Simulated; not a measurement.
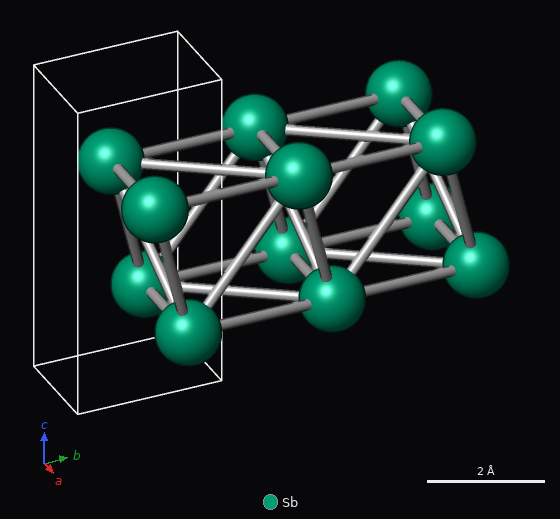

The starting point is a symmetric starting cell of Sb. The picture is a ball-and-stick view of the cell of the calculation, repeated 2 × 3 × 1 with one cell outlined, seen slightly off an axis.

Method: DFT PBEsol, scalar-relativistic, plane waves, PAW. Set-up: plane-wave cutoff 420 eV; k-point mesh 15 × 15 × 8; occupations gaussian; smearing width 0.1 eV; no spin polarisation.

Change: The cell is strained by +0.7 % along c and +3.7 % across it (volume +8.1 %), the atoms keeping their fractional coordinates. No relaxation follows. The starting cell wasn't computed here and needn't be at equilibrium, so the pressure needn't be due to the change alone.

Input file:
```yaml
crystal:
  lattice:
    - [3.4920360661, 0.0, 0.0]
    - [-1.7460180331, 3.0241919441, 0.0]
    - [0.0, 0.0, 5.3647516]
  atoms:
    - { symbol: Sb, position: [0.3333333333, 0.6666666667, 0.25] }
    - { symbol: Sb, position: [0.6666666667, 0.3333333333, 0.75] }
basis:
  ecutwfc: 420
kpoints:
  mp_grid: { grid: [15, 15, 8] }
hamiltonian:
  xc: pbesol
scf:
  occupations: { method: gaussian, width: 0.1 }
output:
  forces: true
  stress: true
  eigenvalues: true
  populations: true
```

Run as
```bash
dft run input.yaml --threads 1 --pin off --max-ram 1331MiB --backend cpu --events-out ev --progress --plain --runs-dir out
```

> What is the effect?

The pressure is −4.4 GPa (not all of it need come from the change, since the unchanged cell can be under pressure at this level too). The principal stresses (compression positive) are −3.5 GPa along c and −4.9 GPa across it. All forces vanish by symmetry. Among the bonded contacts that change: Sb–Sb 3.369 → 3.492 Å, Sb–Sb 3.299 → 3.356 Å. The space group stays P6_3/mmc (No. 194).

Drawn alike, the variant:

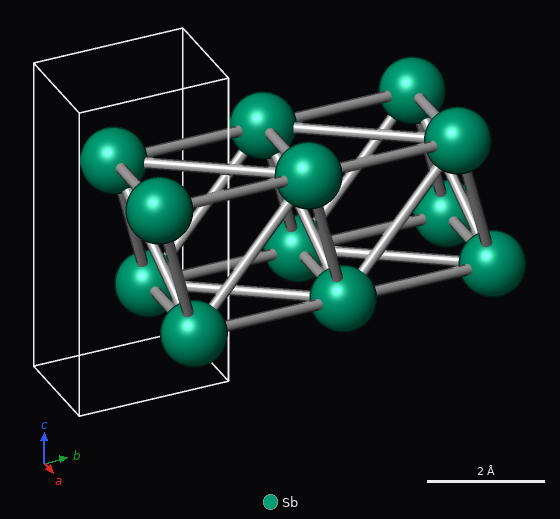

The PBEsol single point behind this (2 atoms in its input) needed 18 s on one thread (processor not recorded). The program was a development build.
